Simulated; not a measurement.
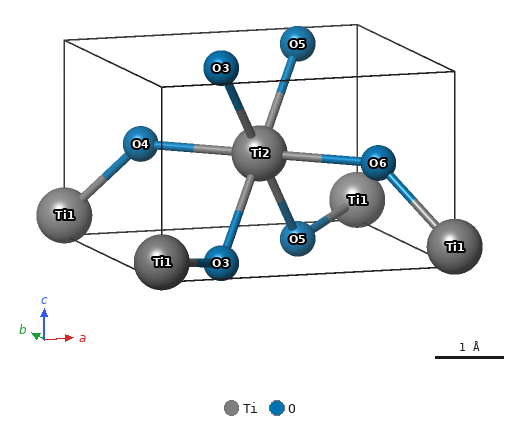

Figure 1. The input geometry of the first run (ball-and-stick view of the cell of the calculation, seen slightly off an axis; atoms are numbered from 1 in the order of the input).

# TiO2: a changed input and its effect

System: TiO2 (6 atoms in the cell).
Method of the first run: DFT PBEsol, scalar-relativistic, plane waves, PAW, no spin polarisation.

The structure derives from an entry of the Crystallography Open Database. Text and figures count atoms from 1; the logs count them from 0 in places.

## Input, the first run
```yaml
crystal:
  lattice:
    - [4.5912476203, 0.0, 0.0]
    - [0.0, 4.5912476203, 0.0]
    - [0.0, 0.0, 2.9389940195]
  atoms:
    - { symbol: Ti, position: [0.0, 0.0, 0.1020757436] }
    - { symbol: Ti, position: [0.5, 0.5, 0.5] }
    - { symbol: O, position: [0.304438744, 0.304438744, 0.0] }
    - { symbol: O, position: [0.195561256, 0.804438744, 0.5] }
    - { symbol: O, position: [0.695561256, 0.695561256, 0.0] }
    - { symbol: O, position: [0.804438744, 0.195561256, 0.5] }
basis:
  ecutwfc: 420
kpoints:
  mp_grid: { grid: [6, 6, 10] }
hamiltonian:
  xc: pbesol
scf:
  occupations: { method: gaussian, width: 0.05 }
output:
  forces: true
  stress: true
  eigenvalues: true
```

Launched with:
```bash
dft run input.yaml --threads 1 --pin off --max-ram 2560MiB --backend cpu --events-out ev --progress --plain --runs-dir out
```

Hardware: 1 thread of Intel Xeon (Sapphire Rapids), 32 GiB of memory available, shared host.

## Output, shortened to warnings, some set-up lines, iterations and results (the first run)
```
Basis set: ecut = 420 eV, 1185 PW (Γ), exchange–correlation on 64×64×40 points (8 copies of the dense FFT grid, shifted against one another)
Symmetry: 4 space group operations
k-points: 78 of 360 (time reversal used)
Initial density: superposition of atomic densities (neutral atoms: chi_scale 0, normalization atom), corrected by the library's trained network
[...]
SCF iter   1: F=—  HF=-7199.397876 eV  |F-HF|=—  |Δ(HF+E_count)|=         —  Δρ=1.94e-2  dr2=2.00e-1  ethr=1.77e-3  ⟨swp⟩=5.1  Hψ=9414  notcnv=0
SCF iter   2: F=—  HF=-7199.363841 eV  |F-HF|=—  |Δ(HF+E_count)|=   3.40e-2  Δρ=8.90e-3  dr2=4.24e-2  ethr=4.17e-4  ⟨swp⟩=2.1  Hψ=4189  notcnv=0  defer=101
SCF iter   3: F=—  HF=-7199.356227 eV  |F-HF|=—  |Δ(HF+E_count)|=   7.61e-3  Δρ=2.64e-3  dr2=3.21e-3  ethr=8.83e-5  ⟨swp⟩=2.1  Hψ=3545  notcnv=0  defer=23
SCF iter   4: F=—  HF=-7199.355686 eV  |F-HF|=—  |Δ(HF+E_count)|=   5.41e-4  Δρ=6.65e-4  dr2=2.09e-4  ethr=6.70e-6  ⟨swp⟩=2.0  Hψ=4178  notcnv=0  defer=23
SCF iter   5: F=—  HF=-7199.355717 eV  |F-HF|=—  |Δ(HF+E_count)|=   3.15e-5  Δρ=3.21e-4  dr2=7.70e-5  ethr=4.35e-7  ⟨swp⟩=2.1  Hψ=3325  notcnv=0  defer=23
SCF iter   6: F=—  HF=-7199.355561 eV  |F-HF|=—  |Δ(HF+E_count)|=   1.56e-4  Δρ=9.84e-5  dr2=4.12e-6  ethr=1.60e-7  ⟨swp⟩=2.1  Hψ=3234  notcnv=0  defer=23
SCF iter   7: F=—  HF=-7199.355562 eV  |F-HF|=—  |Δ(HF+E_count)|=   8.43e-7  Δρ=3.75e-5  dr2=6.80e-7  ethr=8.59e-9  ⟨swp⟩=2.0  Hψ=3435  notcnv=0  defer=23
SCF iter   8: F=-7199.355562 eV  HF=-7199.355562 eV  |F-HF|=1.24e-8  |Δ(HF+E_count)|=   4.39e-7  Δρ=1.29e-5  dr2=8.21e-8  ethr=2.08e-10  ⟨swp⟩=4.2  Hψ=8521  notcnv=0
SCF 1 converged in 8 iterations: F = -7199.355562 eV  dr2 = 8.21e-8
SCF converged after 8 iterations
Free energy (F): -7199.355562 eV
Harris-Foulkes:  -7199.355562 eV  (|F-HF|=1.24e-8)
Internal energy: -7199.355562 eV  (E = F + TS)
E sigma→0 (E₀):  -7199.355562 eV
Fermi energy:    10.023163 eV
--- Per-component energies (eV) ---
  E_band       = -387.783379
  E_kinetic    = 1248.787859
  E_local      = -3114.159096  (includes V_loc(G=0)·N_el)
  E_nonlocal   = 201.540844
  E_hartree    = 1186.849641
  E_xc         = -487.696913
  E_vxc        = -620.833003  (∫ρ·V_xc dr)
  E_paw        = -2650.131963  (= ΣΔE_a)
  E_vpaw       = -476.822971  (= ΣTr[D̂ρ^β])
  E_aug_tail   = 0.010031  (compensation charges beyond the density's cutoff)
  E_ewald      = -3584.975885
  E_core_change = 0.419920  (= ΣΔE_core)
  E_smearing   = -0.000000  (= −TS)
  E_closure    = 0.000000  (closes the sum)
  Σ components = -7199.355562   (vs F -7199.355562, Δ=0.00e0)
--- Forces (eV/Å), atoms counted from 1 ---
  atom   1  Ti    -0.00000000    -0.00000000    -2.91968079
  atom   2  Ti     0.00000000    -0.00000000     0.11498107
  atom   3  O      0.05120067     0.05120067     0.07694884
  atom   4  O      1.00848895    -1.00848895     1.32538959
  atom   5  O     -0.05120067    -0.05120067     0.07694884
  atom   6  O     -1.00848895     1.00848895     1.32538959
  max |Σ_I F_I| component: 2.28e-5 eV/Å
--- Stress (GPa, compression-positive) ---
        6.017208      -6.744317       0.000000
       -6.744317       6.017208      -0.000000
        0.000000      -0.000000       8.896699
  P = ⅓ Tr σ = 6.9770 GPa (69.770 kbar)
```

The input of the second run differs as follows (lines with − go, lines with + come):
```diff
-basis:
-  ecutwfc: 420
-  xc: pbesol
+  xc: r2scan
```

Predict how the results change.

The total energies belong to different methods, so their difference says nothing on which is more stable or more accurate. The gap on the mesh goes from 2.23 to 2.60 eV. The pressure goes from 6.98 to 9.11 GPa. The largest force goes from 2.920 to 3.094 eV/Å. The functional changes from PBEsol to r2SCAN. The SCF takes 9 iterations against 8. The plane waves at Γ go from 1185 to 1559. On the same kind of shared host the second run took about 2.1 times as long.

## Output, shortened to warnings, some set-up lines, iterations and results (the second run)
```
Basis set: ecut = 500 eV, 1559 PW (Γ), exchange–correlation on 144×144×96 points (64 copies of the dense FFT grid, shifted against one another)
Symmetry: 4 space group operations
k-points: 78 of 360 (time reversal used)
Initial density: superposition of atomic densities (neutral atoms: chi_scale 0, normalization atom), corrected by the library's trained network
[...]
SCF iter   1: F=—  HF=-7292.262663 eV  |F-HF|=—  |Δ(HF+E_count)|=         —  Δρ=2.62e-2  dr2=4.87e-1  dr2_τ=4.23e-1  ethr=1.77e-3  ⟨swp⟩=5.4  Hψ=9432  notcnv=0
SCF iter   2: F=—  HF=-7292.300378 eV  |F-HF|=—  |Δ(HF+E_count)|=   3.77e-2  Δρ=1.14e-2  dr2=3.69e-2  dr2_τ=2.45e-2  ethr=1.02e-3  ⟨swp⟩=3.0  Hψ=5196  notcnv=0  defer=104
SCF iter   3: F=—  HF=-7292.296173 eV  |F-HF|=—  |Δ(HF+E_count)|=   4.21e-3  Δρ=3.92e-3  dr2=5.06e-3  dr2_τ=5.14e-4  ethr=7.69e-5  ⟨swp⟩=2.1  Hψ=3851  notcnv=0  defer=26
SCF iter   4: F=—  HF=-7292.296263 eV  |F-HF|=—  |Δ(HF+E_count)|=   8.98e-5  Δρ=1.10e-3  dr2=3.57e-4  dr2_τ=9.64e-5  ethr=1.05e-5  ⟨swp⟩=2.0  Hψ=3453  notcnv=0  defer=26
SCF iter   5: F=—  HF=-7292.296330 eV  |F-HF|=—  |Δ(HF+E_count)|=   6.71e-5  Δρ=2.29e-4  dr2=2.26e-5  dr2_τ=3.76e-6  ethr=7.43e-7  ⟨swp⟩=2.1  Hψ=3367  notcnv=0  defer=26
SCF iter   6: F=—  HF=-7292.296333 eV  |F-HF|=—  |Δ(HF+E_count)|=   2.99e-6  Δρ=1.18e-4  dr2=9.60e-6  dr2_τ=1.05e-6  ethr=4.71e-8  ⟨swp⟩=2.0  Hψ=3499  notcnv=0  defer=26
SCF iter   7: F=—  HF=-7292.296332 eV  |F-HF|=—  |Δ(HF+E_count)|=   6.97e-7  Δρ=3.06e-5  dr2=7.52e-7  dr2_τ=5.11e-8  ethr=2.00e-8  ⟨swp⟩=2.0  Hψ=3334  notcnv=0  defer=26
SCF iter   8: F=—  HF=-7292.296332 eV  |F-HF|=—  |Δ(HF+E_count)|=   8.94e-8  Δρ=1.19e-5  dr2=1.08e-7  dr2_τ=6.48e-9  ethr=2.08e-10  ⟨swp⟩=7.3  Hψ=9547  notcnv=0
SCF iter   9: F=-7292.296332 eV  HF=-7292.296332 eV  |F-HF|=3.65e-9  |Δ(HF+E_count)|=   1.05e-8  Δρ=3.90e-6  dr2=9.35e-9  dr2_τ=7.27e-10  ethr=2.08e-10  ⟨swp⟩=4.0  Hψ=7084  …
SCF 1 converged in 9 iterations: F = -7292.296332 eV  dr2 = 9.35e-9
SCF converged after 9 iterations
Free energy (F): -7292.296332 eV
Harris-Foulkes:  -7292.296332 eV  (|F-HF|=3.65e-9)
Internal energy: -7292.296332 eV  (E = F + TS)
E sigma→0 (E₀):  -7292.296332 eV
Fermi energy:    9.998415 eV
--- Per-component energies (eV) ---
  E_band       = -434.708964
  E_kinetic    = 1256.877125
  E_local      = -3112.522306  (includes V_loc(G=0)·N_el)
  E_nonlocal   = 193.300998
  E_hartree    = 1188.426262
  E_xc         = -483.741979
  E_vxc        = -694.605646  (∫ρ·V_xc dr)
  E_paw        = -2749.030624  (= ΣΔE_a)
  E_vpaw       = -500.375744  (= ΣTr[D̂ρ^β])
  E_aug_tail   = 0.004756  (compensation charges beyond the density's cutoff)
  E_vtau       = 45.759940  (kinetic-family band-sum trace: ∫τ·v_τ [+ j·A + Jᵃ·Aᵃ] dr)
  E_ewald      = -3584.975885
  E_core_change = -0.634678  (= ΣΔE_core)
  E_smearing   = -0.000000  (= −TS)
  E_closure    = -0.000000  (closes the sum)
  Σ components = -7292.296332   (vs F -7292.296332, Δ=0.00e0)
--- Forces (eV/Å), atoms counted from 1 ---
  atom   1  Ti    -0.00000000    -0.00000000    -3.09401437
  atom   2  Ti     0.00000000    -0.00000000     0.09204174
  atom   3  O      0.04434964     0.04434964     0.10046427
  atom   4  O      1.03498901    -1.03498901     1.40052576
  atom   5  O     -0.04434964    -0.04434964     0.10046427
  atom   6  O     -1.03498901     1.03498901     1.40052576
  max |Σ_I F_I| component: 7.43e-6 eV/Å
--- Stress (GPa, compression-positive) ---
        7.665071      -6.779466       0.000000
       -6.779466       7.665071      -0.000000
        0.000000      -0.000000      11.992559
  P = ⅓ Tr σ = 9.1076 GPa (91.076 kbar)
```

## The two runs side by side

| quantity | the first run | the second run |
| --- | --- | --- |
| outcome | converged | converged |
| free energy per atom (eV) | −1199.8926 | −1215.3827 |
| gap on the mesh (eV) | 2.23 | 2.60 |
| pressure (GPa) | 6.98 | 9.11 |
| largest force (eV/Å) | 2.920 | 3.094 |
| SCF iterations | 8 | 9 |
| irreducible k-points | 78 | 78 |
| plane waves at Γ | 1185 | 1559 |
| wall time (shared host) | 11 s | 22 s |

For the first run: The cell is under a pressure of 7.0 GPa at this level, so it is not at its volume of zero pressure. For the second run: The cell is under a pressure of 9.1 GPa at this level, so it is not at its volume of zero pressure.
